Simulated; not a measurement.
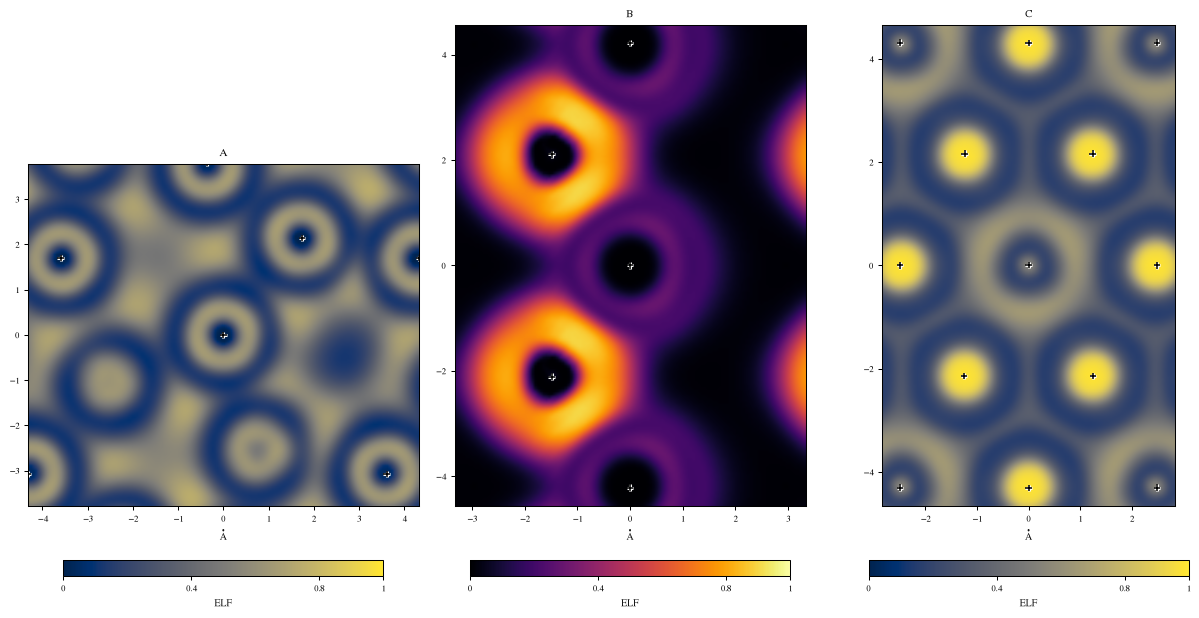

The electron localisation function of 3 systems, each on a plane through atoms (crosses mark nuclei in the plane).

All numbers below come from an electronic-structure code, DFT PBE, scalar-relativistic, plane waves, PAW.

System 1: InP, the (110) plane of the conventional cell. Space group F-43m.

```cif
data_structure
_symmetry_space_group_name_H-M 'P 1'
_symmetry_Int_Tables_number 1
_cell_length_a 5.9601
_cell_length_b 5.9601
_cell_length_c 5.9601
_cell_angle_alpha 90.000
_cell_angle_beta 90.000
_cell_angle_gamma 90.000
_cell_volume 211.72
loop_
_atom_site_label
_atom_site_type_symbol
_atom_site_fract_x
_atom_site_fract_y
_atom_site_fract_z
_atom_site_occupancy
In1 In 0.50000 0.50000 0.00000 1
In2 In 0.00000 0.50000 0.50000 1
In3 In 0.00000 0.00000 0.00000 1
In4 In 0.50000 0.00000 0.50000 1
P1 P 0.75000 0.75000 0.25000 1
P2 P 0.25000 0.75000 0.75000 1
P3 P 0.25000 0.25000 0.25000 1
P4 P 0.75000 0.25000 0.75000 1
```

System 2: Co3Si, the (001) plane of the conventional cell. Space group P6₃/mmc; a structure from a database of computed crystals, not necessarily the ambient phase; spin-polarised.

```
CELL_PARAMETERS angstrom
4.97647 0.00000 0.00000
-2.48824 4.30975 0.00000
0.00000 0.00000 3.97279
ATOMIC_POSITIONS crystal
Co 0.16747 0.33494 0.75000
Co 0.66506 0.83253 0.75000
Co 0.16747 0.83253 0.75000
Co 0.83253 0.66506 0.25000
Co 0.33494 0.16747 0.25000
Co 0.83253 0.16747 0.25000
Si 0.66667 0.33333 0.75000
Si 0.33333 0.66667 0.25000
```

System 3: Ti (cell with a defect), the (111) plane of the calculation cell. Computed without spin polarisation.

```xyz
19
Lattice="2.2898 -3.9660 5.6643 2.2898 3.9660 5.6643 -4.5795 0.0000 5.6643" Properties=species:S:1:pos:R:3 pbc="T T T"
Ti   -0.2246    0.1691    5.4663
Ti    0.1564   -0.0619    8.1177
Ti   -0.1631   -0.0474   11.4139
Ti   -0.0700    0.0915   13.9977
Ti   -0.0730   -0.0059    0.2089
Ti   -0.0841   -0.4039    2.9136
Ti    2.4898   -1.7862    8.1046
Ti    1.6873   -1.2540   10.2367
Ti   -0.0750    2.7934    7.1481
Ti    0.1794    2.1207    9.7731
Ti   -2.4325   -1.3477    6.7731
Ti   -1.9129   -0.9096    9.2965
Ti   -2.2055    1.2735    7.0842
Ti   -2.4617    1.7300    9.9537
Ti    2.1790    1.2484    7.0010
Ti    2.6502    1.2082    9.9208
Ti   -0.0753   -2.5888    7.0053
Ti   -0.2539   -3.0894    9.8331
Ti    1.9384   -1.2604    5.8700
```

> Match each panel to its system.

Panel A is system 3, Ti: the plane holds Ti. Panel B is system 1, InP: the plane holds In and P. In–P (2.58 Å): the ELF peaks at about 0.90 in the valence shell of P, 0.8 Å from its nucleus, and is about 0.55 at the midpoint. Panel C is system 2, Co3Si: the plane holds Co and Si. Co–Co (2.48 Å): the ELF is about 0.30 at the midpoint; no localised pair shows between them.

Wall-clock times: PBE cell relaxation (2 atoms), 4.6 s on 2 threads of Arm Neoverse V2; PBE single point (8 atoms), 82 s on 2 threads of Intel Xeon at 2.7 GHz; PBE relaxation (19 atoms), 22 min on 4 threads of Intel Xeon at 2.7 GHz. Launch command of the longest: `dft run input.yaml --threads 4 --pin off --max-ram 10240MiB --backend cpu --events-out ev --progress --plain --runs-dir out`. This isn't a like-for-like benchmark. The hosts were shared, and the program was a development build.
